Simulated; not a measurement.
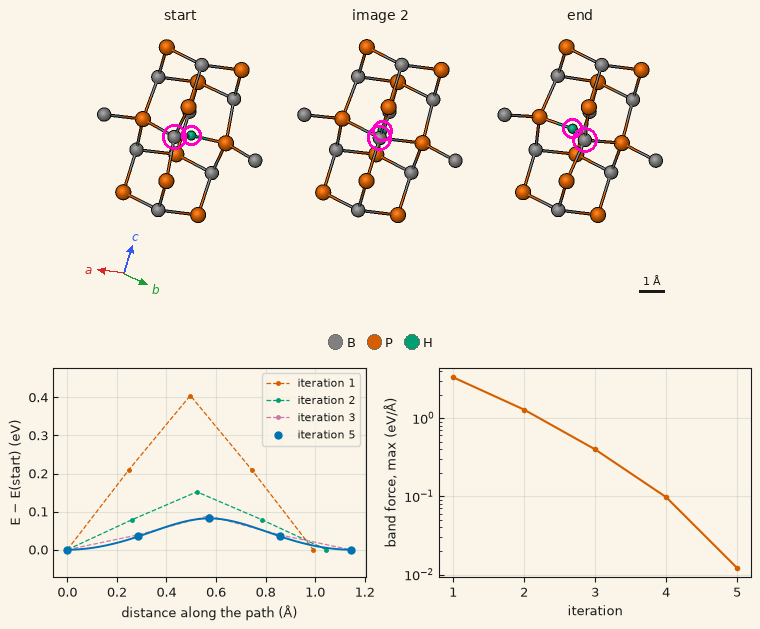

NEB run on a defect cell of composition B$_{16}$P$_{16}$H (cell charge +1) (33 atoms in the cell). Images are numbered from 0 (start) to 4 (end). The plot follows the band through its iterations. The picture is a ball-and-stick view of the atoms within 4.0 Å of the middle of the path, seen from a free direction. The atoms that move most are ringed. Bonds to atoms that aren't drawn are left out.

Method: DFT PBE, scalar-relativistic, plane waves, PAW. Settings: plane-wave cutoff 420 eV; k-point mesh 2 × 2 × 2; Gaussian smearing 0.02 eV; 3 movable images; climbing image.

Did the band converge, and can the barrier be trusted?

Answer. The run is converged, with reservations. The band converged in 5 iterations. The largest component of the band force went from 3.3 to 0.012 eV/Å. The climbing image converged on the top of the path. Its curvatures weren't checked. The first iteration put the highest image at 0.405 eV. The two ends have the same energy, and the highest point, image 2, lies 0.082 eV above the start.

Limits of the set-up: the periodic images lie only 7.9 Å apart, so the values are limited by the cell's size; the cell is charged, on a uniform background, and energies carry no finite-size correction.

The run took 77 s on 4 threads of Arm Neoverse V2, on a shared host, peak memory 1.5 GiB.
